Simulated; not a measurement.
**Single-point calculation of BN**

The run: single-point calculation of BN (P6₃/mmc, 4 atoms in the cell). Method and program: DFT, PBE, plane waves, PAW, no spin polarisation.

The structure derives from an entry of the Crystallography Open Database. The geometry comes from this level: r2scan-rvv10. It belongs to a series of runs on one base structure; here: scf.occupations = tetrahedron.

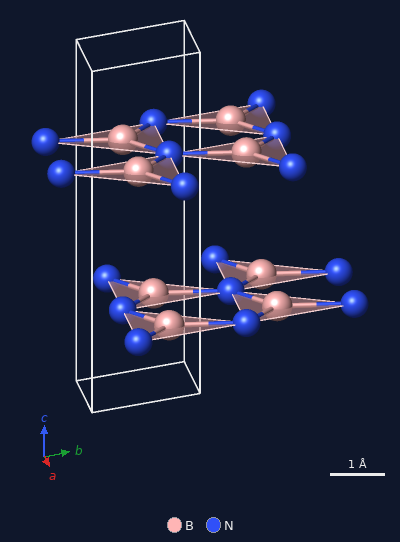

**Figure 1.** The structure (polyhedral view of the cell of the calculation, repeated 2 × 2 × 1, seen at an oblique angle; polyhedra are completed across the faces of the cell). An atom can appear more than once, as a periodic image.

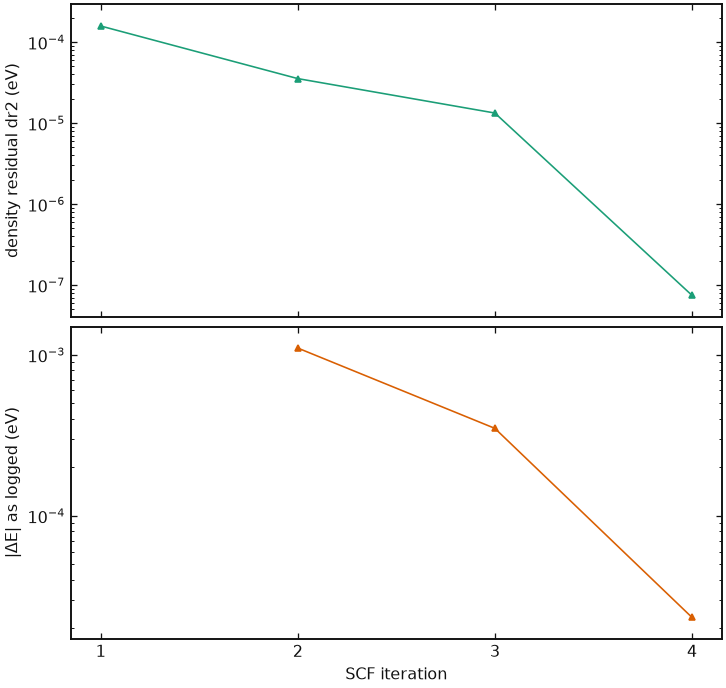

**Figure 2.** Convergence of the self-consistent field: density residual dr2 and size of the energy change against the SCF iteration. The residual falls at every step.

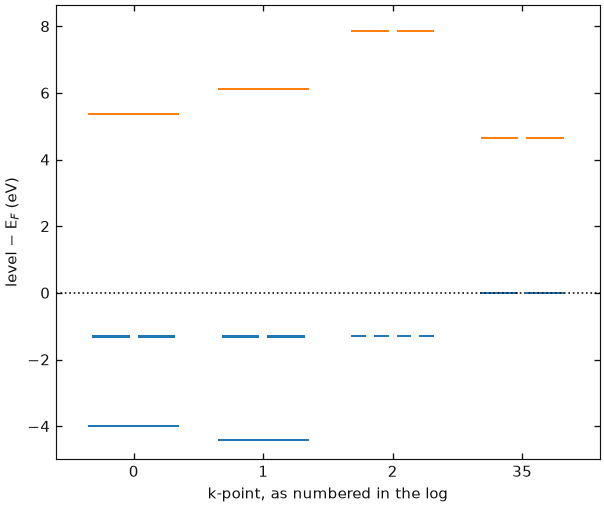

**Figure 3.** Kohn–Sham levels near the Fermi level (dotted) at the few k-points that the log prints; levels within 0.02 eV of each other stand side by side. Among these points the highest filled and lowest empty levels are 4.65 eV apart; the gap on the full mesh, 4.39 eV, has an edge at a point that isn't printed.

The input and output of the run follow.

Input
```yaml
crystal:
  lattice:
    - [2.5005826042, 0.0, 0.0]
    - [-1.2502913021, 2.1655680595, 0.0]
    - [0.0, 0.0, 6.5236361402]
  atoms:
    - { symbol: B, position: [0.3333333333, 0.6666666667, 0.25] }
    - { symbol: B, position: [0.6666666667, 0.3333333333, 0.75] }
    - { symbol: "N", position: [0.3333333333, 0.6666666667, 0.75] }
    - { symbol: "N", position: [0.6666666667, 0.3333333333, 0.25] }
kpoints:
  mp_grid: { grid: [9, 9, 4] }
hamiltonian:
  xc: pbe
scf:
  occupations: { method: tetrahedron }
  n_extra_bands: 5
output:
  forces: true
  stress: true
  eigenvalues: true
```

Command:
```bash
dft run input.yaml --threads 4 --pin off --max-ram 3686MiB --backend cpu --events-out ev --progress --plain --runs-dir out
```

What the program printed
```
Warning: output.forces, output.stress, relax.cell or npt_langevin: where a Kohn–Sham band that disperses or a degenerate level is filled in part under the method tetrahedron, the forces or the stress that this run publishes need not agree with its energy (scf.occupations.method in the input reference, under Limitations); prefer a smearing scheme for the forces or the stress
scf.n_extra_bands = 5 over 8 filled bands (N_el = 16.0): the run solves 13 bands
Engine: dft, aarch64-unknown-linux-gnu
Pseudopotentials: kind: paw
Pseudopotential: B, paw, valence charge 3, recommended cutoff 420 eV (normal), B.paw
Pseudopotential: N, paw, valence charge 5, recommended cutoff 420 eV (normal), N.paw
Functional definition: PBE
  parameter kappa = 0.804
  parameter beta = 0.06672455060314922
  exchange = pbe_x(kappa = kappa, mu = beta*pi^2/3)
  correlation = pbe_c(beta = beta)
Crystal: 4 atoms, lattice volume = 35.327 Å³
Basis set: ecut = 420 eV, 687 PW (Γ), exchange–correlation on 36×36×90 points (8 copies of the dense FFT grid, shifted against one another)
Bands: 13, of which v1, the nominal top of the filled ones, is band 8 counted from 1 (7 counted from 0)
Symmetry: 24 space group operations
Space group: P63/mmc (ITA 194), of the structure as read, at distance tolerance 3.3e-5 Å
k-points: 36 of 324
Non-local potential: B, projectors of the file, l = 0: 2, l = 1: 2, l = 2: 1
Non-local potential: N, projectors of the file, l = 0: 2, l = 1: 2, l = 2: 1
PAW form: soft (Blöchl's): semilocal exchange-correlation on the pseudo side does not see the compensation charge
PAW one-centre angular grid: B, 110 points (default); XC on 64 Gauss nodes
PAW one-centre angular grid: N, 110 points (default); XC on 64 Gauss nodes
Initial density: superposition of atomic densities (neutral atoms: chi_scale 0, normalization atom), corrected by the library's trained network
Initial wavefunctions: pseudopotential atomic-orbital guess
Functional: x = pbe(κ = 0.804, μ = 0.2195149727645171), c = pbe(β = 0.06672455060314922)
SCF iter   1: F=—  HF=-1084.790374 eV  |F-HF|=—  |Δ(HF+E_count)|=         —  Δρ=1.40e-3  dr2=1.58e-4  ethr=1.77e-3  ⟨swp⟩=6.1  Hψ=2799  notcnv=0
preconditioner: auto → none  [insulator: Δε(μ)=4.386 eV  Ē_g=16.663 eV  n_scr=4 (ndim 8)  ℏωp=25.0 eV  f_vac=0.017  ε∞_Penn≈3.2]
SCF iter   2: F=—  HF=-1084.791475 eV  |F-HF|=—  |Δ(HF+E_count)|=   1.10e-3  Δρ=7.22e-4  dr2=3.54e-5  ethr=9.91e-7  ⟨swp⟩=2.8  Hψ=1227  notcnv=0  defer=36
SCF iter   3: F=—  HF=-1084.791824 eV  |F-HF|=—  |Δ(HF+E_count)|=   3.49e-4  Δρ=2.78e-4  dr2=1.33e-5  ethr=2.22e-7  ⟨swp⟩=2.8  Hψ=911  notcnv=0  defer=36
SCF iter   4: F=-1084.791847 eV  HF=-1084.791847 eV  |F-HF|=3.38e-7  |Δ(HF+E_count)|=   2.34e-5  Δρ=2.21e-5  dr2=7.46e-8  ethr=6.25e-10  ⟨swp⟩=4.6  Hψ=2456  notcnv=0
SCF 1 converged in 4 iterations: F = -1084.791847 eV  dr2 = 7.46e-8
  greatest PAW one-centre occupation: 0.798 electrons in one spin orbital (limit 2), on the N atom at site 3 (counted from 0), in its partial waves of l = 0
SCF converged after 4 iterations
Stability not checked: this state was not tested for a lower state beside it, because cold or Methfessel-Paxton smearing, or corrected tetrahedra, fill the levels in a way that the test cannot read (fill_not_monotonic; see scf.lower_state_search)
Free energy (F): -1084.791847 eV
Harris-Foulkes:  -1084.791847 eV  (|F-HF|=3.38e-7)
Internal energy: -1084.791847 eV  (E = F + TS)
E sigma→0 (E₀):  -1084.791847 eV
Fermi energy:    4.956708 eV
--- Per-component energies (eV) ---
  E_band       = -34.691012
  E_kinetic    = 367.435969
  E_local      = -676.314467  (includes V_loc(G=0)·N_el)
  E_nonlocal   = 115.765660
  E_hartree    = 216.614241
  E_xc         = -184.599386
  E_vxc        = -229.046226  (∫ρ·V_xc dr)
  E_paw        = -413.701985  (= ΣΔE_a)
  E_vpaw       = -45.759205  (= ΣTr[D̂ρ^β])
  E_aug_tail   = 0.000197  (compensation charges beyond the density's cutoff)
  E_ewald      = -509.992076
  E_smearing   = -0.000000  (= −TS)
  E_closure    = -0.000000  (closes the sum)
  Σ components = -1084.791847   (vs F -1084.791847, Δ=0.00e0)
--- Forces (eV/Å), atoms counted from 1 ---
  atom   1  B      0.00000000    -0.00000000     0.00000000
  atom   2  B      0.00000000     0.00000000     0.00000000
  atom   3  N      0.00000000    -0.00000000     0.00000000
  atom   4  N     -0.00000000     0.00000000     0.00000000
  max |Σ_I F_I| component: 2.13e-16 eV/Å
--- Stress (GPa, compression-positive) ---
        5.185146       0.000000       0.000000
        0.000000       5.185146       0.000000
        0.000000       0.000000       3.607083
  P = ⅓ Tr σ = 4.6591 GPa (46.591 kbar)
--- Band table (eV; the first three rows and the last of 36) ---
  k-point 0: bands = ["-12.8819", "-12.5457", "-1.3546", "0.9544", "3.6324", "3.6324", "3.6768", "3.6768", "10.3370", "15.4975", "16.5590", "16.5590", "16.7006"]
  k-point 1: bands = ["-12.8355", "-12.5981", "-1.0747", "0.5332", "3.6390", "3.6390", "3.6698", "3.6698", "11.0736", "14.6197", "16.5795", "16.5795", "16.6796"]
  k-point 2: bands = ["-12.7198", "-12.7198", "-0.3364", "-0.3364", "3.6548", "3.6548", "3.6548", "3.6548", "12.8024", "12.8024", "16.6291", "16.6291", "16.6291"]
  k-point 35: bands = ["-9.0303", "-9.0303", "-2.9569", "-2.9569", "-2.1970", "-2.1970", "4.9567", "4.9567", "9.6084", "9.6084", "16.9862", "16.9862", "18.9546"]
```

Results in brief

| quantity | value |
| --- | --- |
| outcome | converged |
| space group (tolerance 0.01 Å) | P6₃/mmc (194) |
| electrons treated | 16 |
| free energy | −1084.7918 eV |
| Fermi energy | 4.957 eV |
| gap on the k-point mesh | 4.39 eV |
| pressure | 4.66 GPa |
| largest force (length of the vector) | under 0.001 eV/Å |
| hardware | 4 threads of Arm Neoverse N1, 112 GiB of memory available, shared host |
| wall time | 0.6 s (CPU time 1.7 s) |
| peak memory | 0.27 GiB |

Settings noted for this run: scf.occupations = tetrahedron.
